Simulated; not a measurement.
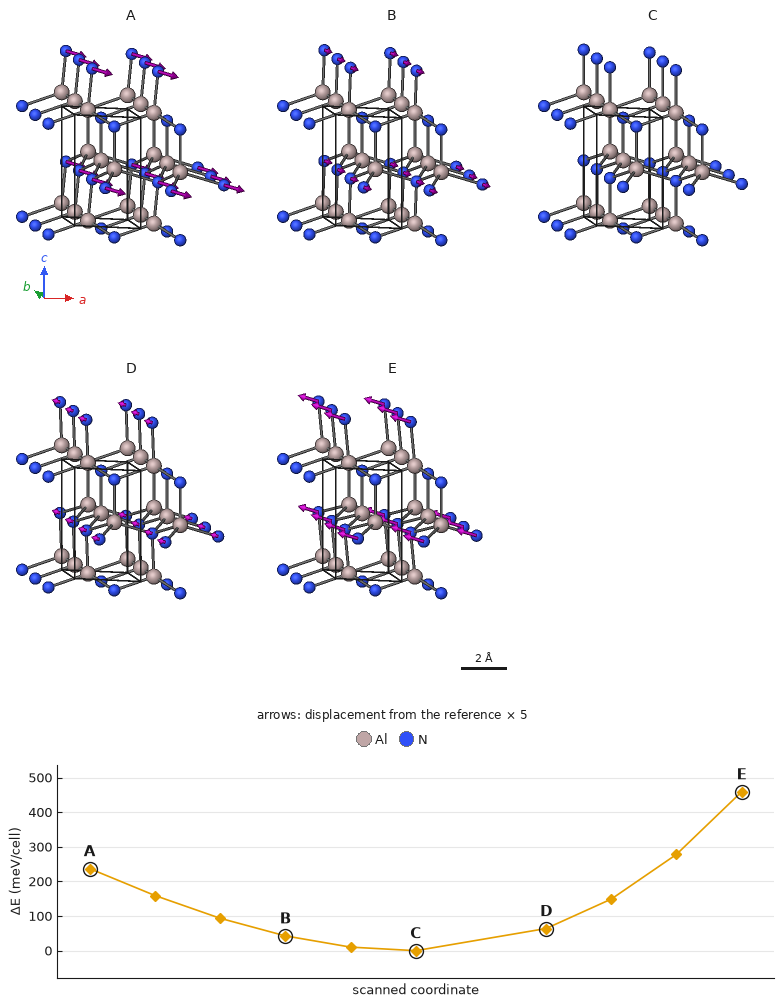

Frames of a one-coordinate scan of crystalline AlN (P6_3mc). The picture is a ball-and-stick view of the cell of the calculation, repeated 2 × 3 × 1 with one cell outlined, seen slightly off an axis. Purple arrows: displacements from the reference.

All numbers below come from DFT PBE, scalar-relativistic, plane waves, PAW. Set-up: plane-wave cutoff 420 eV; k-point mesh 12 × 12 × 6; occupations gaussian; smearing width 0.05 eV; no spin polarisation. Energies (free energies at the smearing named) are counted from the cell as listed in its source, which wasn't relaxed.

### Which coordinate changes from frame to frame?

An N atom (one in each cell of 4 atoms) is moved towards the nearest copy of atom 2 (Al) at 1.885 Å, all else fixed. In the frames the displacement is −0.20 Å (A), −0.08 Å (B), 0.00 Å (C), 0.08 Å (D), 0.20 Å (E). The lowest computed point lies at the displacement 0.00 Å (0 meV/cell). The end points stand at 237 meV/cell (−0.20 Å) and 459 meV/cell (0.20 Å). A fit over the points gives a curvature at zero of about 17 eV/Å². The well is lopsided: at ±0.20 Å the energy is 1.9 times higher on the positive side. At the highest point the shortest interatomic distance is 1.69 Å, against 1.89 Å in the reference. The distortion takes the space group from P6_3mc to Cm.

Timing: 10 of the runs behind this (PBE single point; inputs of 4 atoms) needed 3.7 to 6.6 s of wall time each (median 4.7 s), on 1 to 2 threads of Arm Neoverse V2. Launch command of the longest: `dft run input.yaml --threads 2 --pin off --max-ram 5120MiB --backend cpu --events-out ev --progress --plain --runs-dir out`. The hosts were shared with other jobs. The program was a development build.
